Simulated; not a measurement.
System: Pt, space group Fm-3m (No. 225).

Starting cell:
```yaml
crystal:
  lattice:
    - [0.00000, 1.96090, 1.96090]
    - [1.96090, 0.00000, 1.96090]
    - [1.96090, 1.96090, 0.00000]
  atoms:
    - { symbol: Pt, position: [0.00000, 0.00000, 0.00000] }
```

Input of one of the runs behind the figure:
```
crystal:
  lattice:
    - [0.0, 1.9609001965, 1.9609001965]
    - [1.9609001965, 0.0, 1.9609001965]
    - [1.9609001965, 1.9609001965, 0.0]
  atoms:
    - { symbol: Pt, position: [0.0, 0.0, 0.0] }
basis:
  ecutwfc: 420
kpoints:
  mp_grid: { grid: [20, 20, 20] }
hamiltonian:
  xc: pbesol
scf:
  occupations: { method: fermi_dirac, width: 0.15 }
output:
  eigenvalues: true
phonons:
  method: dfpt
  eigenvectors: true
  qmesh: [2, 2, 2]
  temperatures: { t_max: 1000, t_step: 100 }
  qpath:
    path:
      - [[0.0, 0.0, 0.0], [0.5, 0.0, 0.5], [0.625, 0.25, 0.625]]
      - [[0.375, 0.375, 0.75], [0.0, 0.0, 0.0], [0.5, 0.5, 0.5], [0.5, 0.25, 0.75], [0.5, 0.0, 0.5]]
    npoints: 8
```

Run as:
```bash
dft run input.yaml --threads 1 --pin off --max-ram 3072MiB --backend cpu --events-out ev --progress --plain --runs-dir out
```

How it was computed, with an electronic-structure code: mode Grüneisen parameters, minus d ln(frequency) over d ln(volume), from cells at 0.98 and 1.02 times the rest volume with shape and atoms relaxed, modes matched by rank; plane waves with PAW datasets, Γ-centred k mesh. Level: PBEsol, no spin polarisation.

wave cutoff 420 eV; k mesh 20×20×20; occupations Fermi–Dirac; smearing width 0.15 eV; phonon method linear response; q mesh 2×2×2.

Describe the result: the mode Grüneisen parameters against frequency.

They run from 2.19 to 2.70; none is negative, so every mode shown stiffens under compression.

```
           at  frequency (cm⁻¹)     γ
   (0 0 -0.5)              93.5  2.19
   (0 0 -0.5)              93.5  2.19
   (0 0 -0.5)             195.7  2.70
(0 -0.5 -0.5)             128.3  2.58
(0 -0.5 -0.5)             128.3  2.58
(0 -0.5 -0.5)             190.9  2.69
```

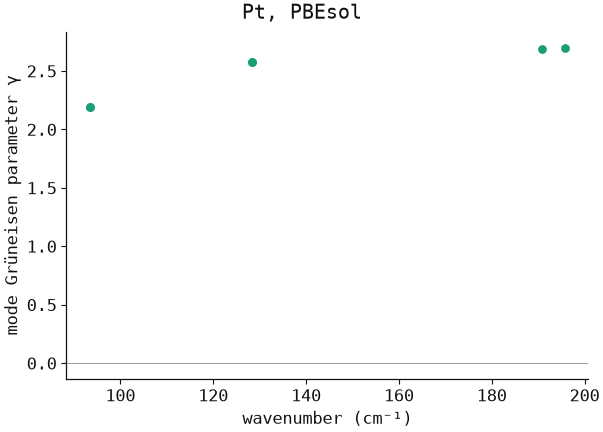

Note: metal sensitive to the k mesh.

Wall-clock times: PBEsol single point (2 runs), 1.9 to 2 s each; PBEsol cell relaxation, 8.7 s; PBEsol phonon run (3 runs), 67 to 78 s each. They ran on one thread of Intel Xeon Platinum 8488C (Sapphire Rapids). Each time covers all that its run computed. The hosts were shared, so the times are rough. The program was a development build.
